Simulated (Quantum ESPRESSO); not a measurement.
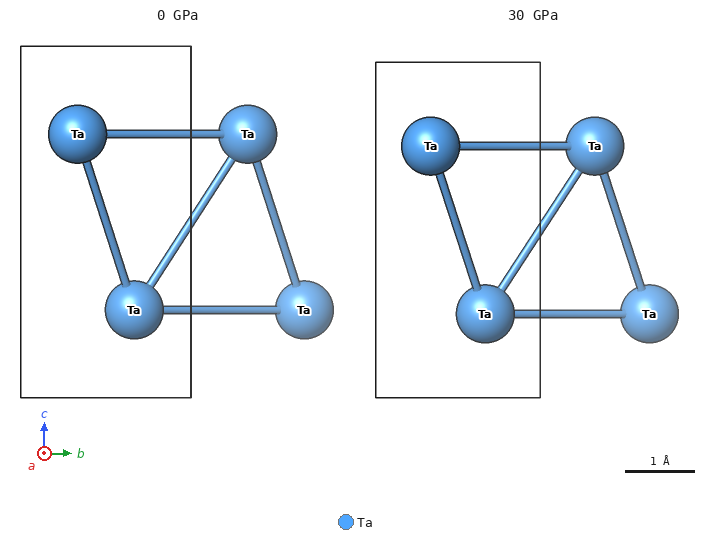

Solid Ta (set up in P6_3/mmc), relaxed (cell and atoms) at several target pressures. The picture shows the first and the last member. A ball-and-stick model of the cell of the calculation, repeated 1 × 2 × 1 with one cell outlined, seen along the a axis.

Computed with Quantum ESPRESSO 7.5: PBEsol, GBRV 1.5 PBEsol. (plane-wave cutoff 870.8 eV; k-point mesh 11 × 11 × 5; occupations fermi-dirac; smearing width 0.05 eV; no spin polarisation)

| pressure (GPa) | volume (Å³/atom) | a (Å) | c (Å) |
| --- | --- | --- | --- |
| 0 | 18.086 | 2.858 | 5.113 |
| 2 | ? | ? | ? |
| 5 | 17.664 | 2.838 | 5.065 |
| 10 | 17.286 | 2.819 | 5.022 |
| 20 | 16.635 | 2.787 | 4.947 |
| 30 | 16.081 | 2.758 | 4.882 |

> Estimate the missing row from the others, and compare with the calculation.

Murnaghan's form V = V₀(1 + B′P/B₀)^(−1/B′), with V₀ = 18.086 Å³ from the row at zero pressure, fits the other rows with B₀ = 203 GPa and B′ = 3.78 (largest miss 0.002 Å³). At 2 GPa it gives 18.086 × (1 + 3.78 × 2/203)^(−1/3.78) = 17.912 Å³ per atom. The calculation gives 17.911 Å³/atom (a = 2.850 Å, c = 5.093 Å). The estimate is 0.001 Å³/atom too high. From the first member to the last: Ta–Ta 3.043 → 2.914 Å, Ta–Ta 2.858 → 2.758 Å.

The whole series:

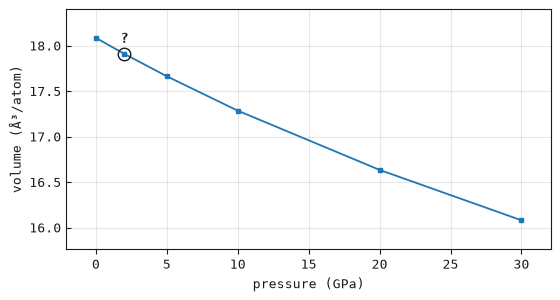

Time and hardware: 6 timed runs behind this (PBEsol cell relaxation; inputs of 2 atoms) needed 2.4 to 3.9 min of wall time each (median 3.2 min), on 2 MPI ranks of AMD EPYC 7571. Launch command: `OMP_NUM_THREADS=1 mpirun -n 2 pw.x -nk 2 -in pw.in > pw.out`. The hosts were shared with other jobs, which can slow a run.
